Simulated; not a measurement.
## MoSe₂: single-point calculation (part 1 of 3)

- system: MoSe₂ (R3m, 3 atoms in the cell)
- method: DFT PBE+U, spin-orbit coupling, plane waves, PAW, Ueff = 2 eV on Mo atom 1 d

The structure derives from an entry of the Crystallography Open Database. It belongs to a series of runs on one base structure; here: natural orbitals of the symmetric run, filled by rank. Figures and captions count atoms from 1; the log counts them from 0 in places.

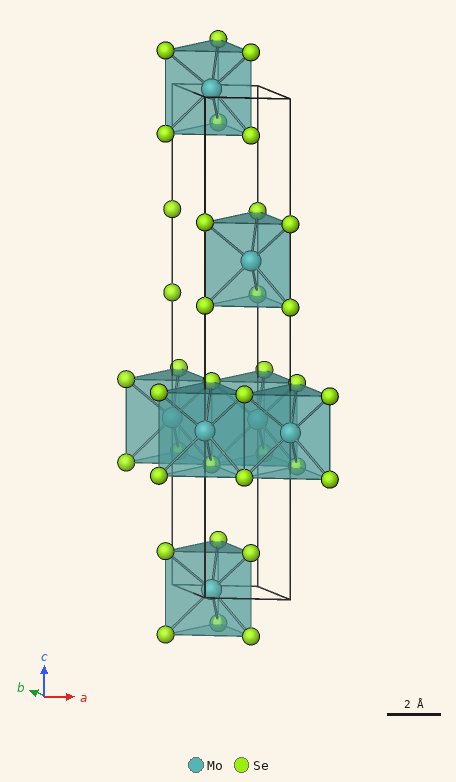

Fig. 1: The structure (polyhedral view of the cell 3 times as large as that of the calculation, set on its symmetry axes, seen slightly off an axis; polyhedra are completed across the faces of the cell). An atom can appear more than once, as a periodic image.

The input:
```yaml
crystal:
  lattice:
    - [1.64600053, 0.95031885, 6.46399837]
    - [-1.64600053, 0.95031885, 6.46399837]
    - [0.0, -1.9006377, 6.46399837]
  atoms:
    - { symbol: Mo, position: [0.6667, 0.6667, 0.6667], spin: 2.0, spin_axis: [0.0, 0.0, 1.0] }
    - { symbol: Se, position: [0.2503666667, 0.2503666667, 0.2503666667] }
    - { symbol: Se, position: [0.4167, 0.4167, 0.4167] }
basis:
  ecutwfc: 420
  ecutrho_ratio: 4
kpoints:
  mp_grid: { grid: [7, 7, 7] }
hamiltonian:
  xc: pbe
  hubbard:
    sites:
      - { site: 0, l: d, u_eff: 2.0, starting_ns: [{ occupation_matrix: s0 }] }
    occupation_matrices:
      s0:
        spinor_matrix:
          - [[0.97, 0.0], [0.0, 0.0], [0.0, 0.0], [0.0, 0.0], [0.0, 0.0], [0.0, 0.0], [0.0, 0.0], [0.0, 0.0], [0.0, 0.0], [0.0, 0.0]]
          - [[0.0, 0.0], [0.02001, 0.0], [0.0, -1.0e-05], [0.0, 0.00201], [-0.00202, 0.0], [0.0, 0.0], [0.0, 0.0], [0.0, 0.0], [0.0, 0.0], [0.0, 0.0]]
          - [[0.0, 0.0], [0.0, 1.0e-05], [0.02001, 0.0], [-0.00201, 0.0], [0.0, -0.00202], [0.0, 0.0], [0.0, 0.0], [0.0, 0.0], [0.0, 0.0], [0.0, 0.0]]
          - [[0.0, 0.0], [0.0, -0.00201], [-0.00201, 0.0], [0.49365, 0.0], [0.0, 0.47499], [0.0, 0.0], [0.0, 0.0], [0.0, 0.0], [0.0, 0.0], [0.0, 0.0]]
          - [[0.0, 0.0], [-0.00202, 0.0], [0.0, 0.00202], [0.0, -0.47499], [0.49634, 0.0], [0.0, 0.0], [0.0, 0.0], [0.0, 0.0], [0.0, 0.0], [0.0, 0.0]]
          - [[0.0, 0.0], [0.0, 0.0], [0.0, 0.0], [0.0, 0.0], [0.0, 0.0], [0.02, 0.0], [0.0, 0.0], [0.0, 0.0], [0.0, 0.0], [0.0, 0.0]]
          - [[0.0, 0.0], [0.0, 0.0], [0.0, 0.0], [0.0, 0.0], [0.0, 0.0], [0.0, 0.0], [0.02, 0.0], [0.0, 0.0], [0.0, 0.0], [0.0, 0.0]]
          - [[0.0, 0.0], [0.0, 0.0], [0.0, 0.0], [0.0, 0.0], [0.0, 0.0], [0.0, 0.0], [0.0, 0.0], [0.02, 0.0], [0.0, 0.0], [0.0, 0.0]]
          - [[0.0, 0.0], [0.0, 0.0], [0.0, 0.0], [0.0, 0.0], [0.0, 0.0], [0.0, 0.0], [0.0, 0.0], [0.0, 0.0], [0.02, 0.0], [0.0, 0.0]]
          - [[0.0, 0.0], [0.0, 0.0], [0.0, 0.0], [0.0, 0.0], [0.0, 0.0], [0.0, 0.0], [0.0, 0.0], [0.0, 0.0], [0.0, 0.0], [0.02, 0.0]]
    ns_hold: { iters: 10 }
scf:
  occupations: { method: gaussian, width: 0.05 }
  lower_state_search: "off"
  max_iter: 150
output:
  forces: true
  stress: true
  eigenvalues: true
  populations: true
  hubbard: { sites: [{ site: 0, l: d }] }
  write_density: true
  write_potential: true
  elf: true
  volumetric_format: npy
magnetization:
  noncollinear: true
  spin_orbit: true
```

Launched with:
```bash
dft run input.yaml --threads 4 --pin off --max-ram 6144MiB --backend cpu --events-out ev --progress --plain --runs-dir out
```

Output:
```
Warning: crystal.symmetry: narrowed to the stabiliser of the occupation matrices — unitary ops 3 → 1, anti-unitary 3 → 1; lowered by the specified shell (site 0, l: d); largest admitted image defect 2.2e-16, smallest excluded 2.0e-3 — at a rounding scale rather than a splitting's, so precision (not physics) most likely lowered the group: (i) a fixed point transcribed at too few decimals — re-emit the block at full precision (to 7 decimals or more, rounded to nearest) from a symmetrised source (a converged report's `n_mat` / `n_mat_spinor`) (of a frozen-density pass: in the run whose state it reads); (ii) an ideal-frame block (an integer orbital projector, an idealised texture) on a cell whose axes stand turned off the Cartesian frame, by the skew part of `crystal.lattice` components quoted to fewer than ~8 significant digits (a pasted vc-relax cell, a converted CIF) or by a rigid turn of the whole cell — no re-emission of the block helps: idealise the lattice (type its vectors, and each `position_ang` with them, on the ideal axes at full precision, or, with the positions in fractional coordinates, give it by lengths and angles where the standard orientation, in which the cell is then laid, is the block's frame; more digits alone cure only the first) (of a frozen-density pass: in the run whose state it reads); (iii) or the lowering is deliberate and this small, and then it is physics — the group the occupation matrices admit
Warning: output.stress: scf.convergence.dr2_threshold = 1e-7 eV (the SCF's general default) is looser than the 3e-10 eV advised for a printed stress (1e-10 eV for each atom of the cell: 3). What an SCF threshold leaves in a stress goes as its square root, and in the free energy as the threshold itself, and one threshold admits the most on a small cell: of the crystals measured, under no hybrid functional and no lock of the moments, on runs that ended without the residual-converged pass, on stresses that held no estimate of that error, the worst erred by over 100 MPa in a component at 1e-7 eV an atom and by under 5 at 1e-10. Set scf.convergence.dr2_threshold to 3e-10 eV or tighter. The threshold is an SCF's pass mark: one that does not reach it within its budget of iterations ends unconverged, or closes short of it on a stop that the run arms, and scf.convergence.dr2_threshold's page says what that costs each kind of run
basis.fft_grid_basis auto: the FFT boxes are laid along the combinations [[1, -1, 0], [0, 1, 0], [0, -1, 1]] of the cell's own vectors, 3.292, 6.738 and 3.292 Å long. The dense box has 24×48×24 points. Along the cell's own vectors, as sized, it would have 48×48×48, 4.00 times as many. Of the 3 symmetry operations that the crystal satisfies within crystal.symmetry.tolerance (time reversal apart; of a slab, those that keep its plane) the dense box along the cell's own vectors carries 3, and the one as laid loses 2 of those. basis.fft_grid_basis: typed keeps the cell's own vectors: state it where this run's energies or levels are differenced outside the engine with another run's, or held beside a run that keeps those vectors. Those combinations have planes normal to reciprocal vector 3, as the cell's own vectors have. Each planar average written beside output.write_density, output.write_potential has a row for each plane of the box: 24. The volumetric files lie along those combinations, not along the cell's own vectors: a cube or XSF file states them, and fields.json those of NumPy files.
Mo: projections on atomic orbitals take those of the free atom [Ar 3d10] 4s2 4p6 4d5 5s1, of charge +0.00 (hamiltonian.pseudopotentials.projection_atoms); the dataset's partial waves leave at most 3.4e-8 of an orbital's norm unspanned inside its sphere
Se: projections on atomic orbitals take those of the free atom [Ar] 3d10 4s2 4p4, of charge +0.00 (hamiltonian.pseudopotentials.projection_atoms); the dataset's partial waves leave at most 1.8e-9 of an orbital's norm unspanned inside its sphere
Engine: dft, aarch64-unknown-linux-gnu
Pseudopotentials: kind: paw_fr
Pseudopotential: Mo, paw_fr, valence charge 14, recommended cutoff 420 eV (normal), Mo.paw#standard-fr
Pseudopotential: Se, paw_fr, valence charge 16, recommended cutoff 420 eV (normal), Se.paw#standard-fr
Functional definition: PBE
  parameter kappa = 0.804
  parameter beta = 0.06672455060314922
  exchange = pbe_x(kappa = kappa, mu = beta*pi^2/3)
  correlation = pbe_c(beta = beta)
Crystal: 3 atoms, lattice volume = 60.667 Å³
Basis set: ecut = 420 eV, 1209 PW (Γ), FFT grids on a1−a2, a2, −a2+a3, exchange–correlation on 48×96×48 points (8 copies of the dense FFT grid, shifted against one another)
Bands: 56, of which v1, the nominal top of the filled ones, is band 46 counted from 1 (45 counted from 0)
Symmetry: 1 space group operations + 1 with time reversal
k-points: 175 of 343 (time reversal used)
Projection manifold: j_resolved (fully-relativistic pseudo-atomic orbitals)
Non-local potential: Mo, projectors of the file, l = 0: 3, l = 1: 4, l = 2: 4, l = 3: 2
Non-local potential: Se, projectors of the file, l = 0: 2, l = 1: 4, l = 2: 6, l = 3: 2
PAW form: soft (Blöchl's): semilocal exchange-correlation on the pseudo side does not see the compensation charge
PAW one-centre angular grid: Mo, 590 points (default); XC on 64 Gauss nodes
PAW one-centre angular grid: Se, 590 points (default); XC on 96 Gauss nodes
Initial density: superposition of atomic densities (chi_scale 0.1, normalization cell)
Starting moments: Σ|m| = 2 μB on 1 of 3 sites
Initial wavefunctions: pseudopotential atomic-orbital guess
Functional: x = pbe(κ = 0.804, μ = 0.2195149727645171), c = pbe(β = 0.06672455060314922)
```

Timing: the run behind this (3 atoms in its input) took 2.7 min on 4 threads of Arm Neoverse V1, with a peak memory of 1.8 GiB. The host was shared, so the time is rough. The program was a development build.
